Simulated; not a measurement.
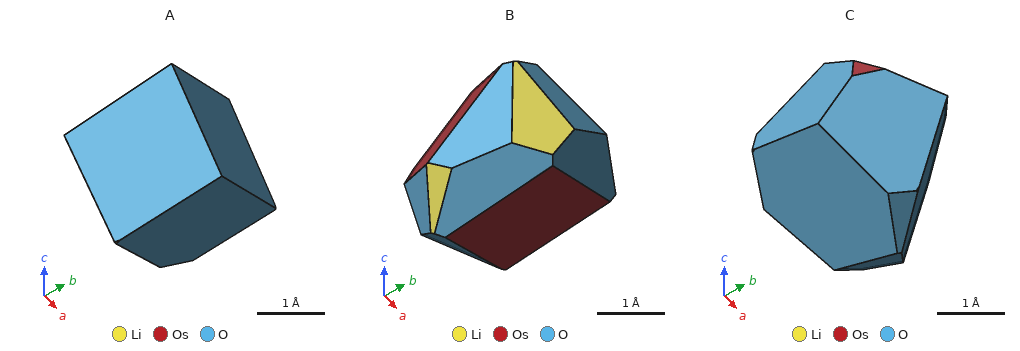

Computed Voronoi cells of the 3 sites of this structure, drawn to one scale and in one orientation; each face has the colour of the neighbour behind it.

LiOsO3, space group R3c:H (No. 161), a = 5.093 Å, b = 5.093 Å, c = 13.377 Å, α = 90.00°, β = 90.00°, γ = 120.00°

```csv
site,Wyckoff,x,y,z
Li,6a,0.0000,0.0000,0.2821
Os,6a,0.3333,0.6667,0.1673
O,18b,0.9967,0.6261,0.2483
```

Origin: the end point of a relaxation with DFT PBE, scalar-relativistic, plane waves, PAW.

Which cell belongs to which site?

A is Os (6 faces above 1 % of the solid angle, 7.5 Å³, mostly facing O); B is O (15 faces above 1 % of the solid angle, 10.8 Å³, facing O 34 %, Os 33 %, Li 33 %); C is Li (9 faces above 1 % of the solid angle, 10.1 Å³, mostly facing O).

The PBE cell relaxation behind this (10 atoms in its input) took 16 min of wall time on 2 threads of Intel Xeon Platinum 8259CL (Skylake/Cascade Lake). The host was shared, so the time is rough. The program was a development build.
